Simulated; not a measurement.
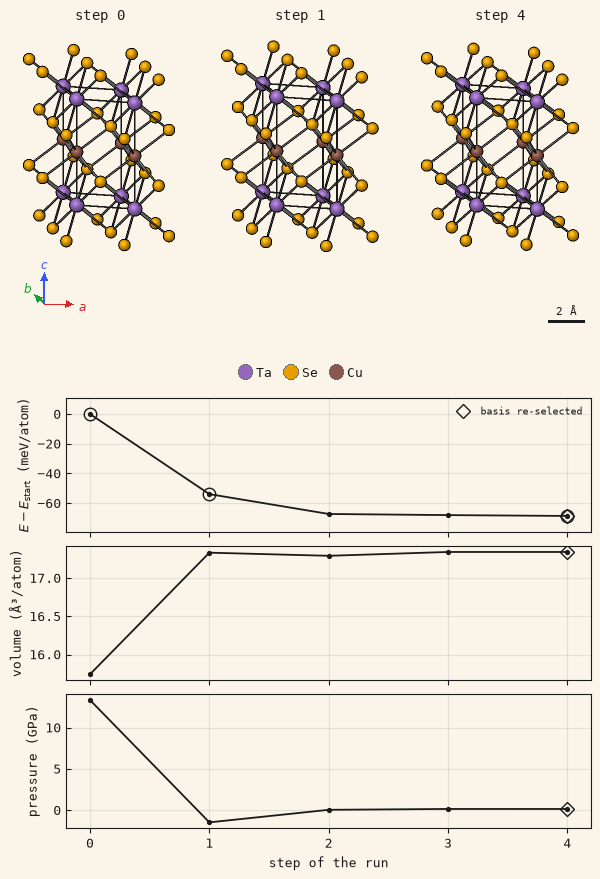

Frames of a relaxation of crystalline TaCuSe₂ (set up in P-3m1) (coarse preliminary run), marked on the history of the run. The picture is a ball-and-stick view of the cell of the calculation, seen slightly off an axis.

Case: 1 Cu put on empty site 1 of 1 host cells, relaxed.

Computed with an electronic-structure code, DFT PBE+D3(BJ), scalar-relativistic, plane waves, PAW.

The input:
```yaml
crystal:
  lattice:
    - [3.4389257168, 0.0, 0.0]
    - [-1.7194628584, 2.9781970325, 0.0]
    - [0.0, 0.0, 6.1480322355]
  atoms:
    - { symbol: Ta, position: [0.0, 0.0, 0.0] }
    - { symbol: Se, position: [0.6666666667, 0.3333333333, 0.7284966922] }
    - { symbol: Se, position: [0.3333333333, 0.6666666667, 0.2715033078] }
    - { symbol: Cu, position: [0.0, 0.0, 0.5] }
basis:
  ecutwfc: 420
kpoints:
  mp_grid: { grid: [6, 6, 4] }
hamiltonian:
  xc: pbe
  dispersion: d3bj
scf:
  occupations: { method: gaussian, width: 0.1 }
output:
  forces: true
  stress: true
  eigenvalues: true
relax:
  adjacent_minimum: "off"
  f_tol: 0.0325
  max_steps: 70
  cell: { stress_tol: 0.24 }
```

Run as
```bash
dft run input.yaml --threads 2 --pin off --max-ram 5120MiB --backend cpu --events-out ev --progress --plain --runs-dir out
```

Question: Describe the path.

Answer: Over 3 accepted moves (4 points after the start) the energy falls by 68.6 meV per atom. The largest force component goes from 0.54 to 0.0072 eV/Å. Pressure: 13.33 GPa at the start and 0.15 GPa at the end. The SCF was repeated once at an unchanged geometry on a basis and grid sized afresh for the cell, which shifted the energy by 0.6 meV per atom at most. The largest moves relative to the cell, 0.067 Å, are those of Se2 and Se3. Se3 goes along −c. Cu and Ta stay in place. The volume changes by +10.2 %, with a = b 3.439 → 3.589 Å (+4.4 %), c 6.148 → 6.220 Å (+1.2 %). Among the contacts that change: Se2–Cu4 2.432 → 2.551 Å, Ta1–Se2 2.594 → 2.631 Å. Bond angles that change, for instance: Se2–Ta1–Se2 83.0° → 86.0°, Ta1–Se3–Ta1 83.0° → 86.0°, Se2–Ta1–Se3 97.0° → 94.0°. The space group stays P-3m1 (No. 164). The run took 7.2 s on 2 threads of Intel(R) Xeon(R) Platinum 8488C (Sapphire Rapids) (shared host), peak memory 0.49 GiB. Energy changes below include the shifts from bases selected anew. From step 0 to 1: volume +10.1 %, energy −53.9 meV per atom. From step 1 to 4: Se atoms move most (0.06 Å), energy −14.7 meV per atom.

| step | E − E(0), meV/atom | largest force component, eV/Å | pressure, GPa | volume, Å³/atom | note |
| --- | --- | --- | --- | --- | --- |
| 0 | 0.00 | 0.5388 | 13.33 | 15.742 |  |
| 1 | -53.88 | 0.8323 | -1.48 | 17.332 |  |
| 2 | -67.24 | 0.1855 | 0.04 | 17.291 |  |
| 3 | -68.01 | 0.0072 | 0.15 | 17.341 |  |
| 4 | -68.57 | 0.0072 | 0.15 | 17.341 | same geometry, new basis |
